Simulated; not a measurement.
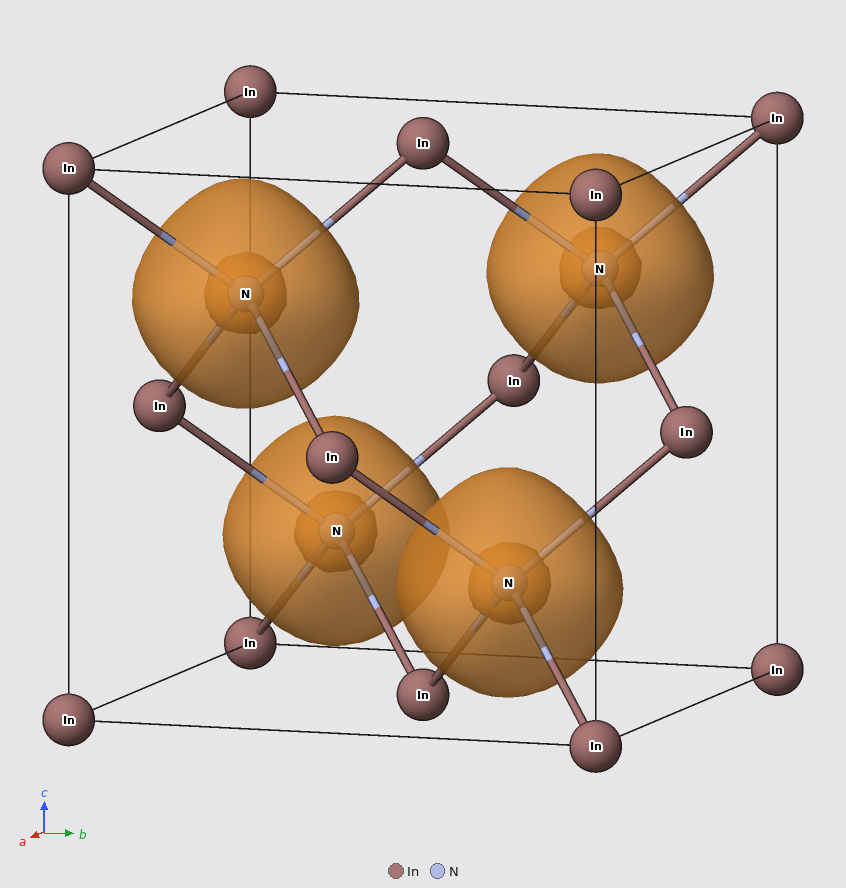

InN. Isosurface of the electron localisation function at 0.6 (orange), seen slightly off an axis. Core shells and regions of very low density are left out. Sticks mark near contacts.

Space group F-43m; a structure from a database of computed crystals, not necessarily the ambient phase; computed pressure about −3 GPa in this cell.

Computed with an electronic-structure code Kohn-Sham DFT of a periodic cell, BLYP with D4, built-in PAW accurate.

In a PAW calculation such maps are meaningful between the atoms, not at the nuclei.

Q: Where are the electrons localised?

A: The ELF exceeds this value in four regions wrapped around N (the valence shell of each), counted in one cell of 8 atoms. Regions shared between cells count once.

Values along the shortest contacts:
In–N (2.20 Å): the ELF peaks at about 0.85 in the valence shell of N, 0.6 Å from its nucleus, and is about 0.20 at the midpoint: no localised pair shows between them.

Time and hardware: the BLYP+D4 single point behind this (2 atoms in its input) needed 5.4 s (wall time) on 2 threads of Arm Neoverse V1, with a peak memory of 0.37 GiB. The host was shared, so the time is rough. The program was a development build.
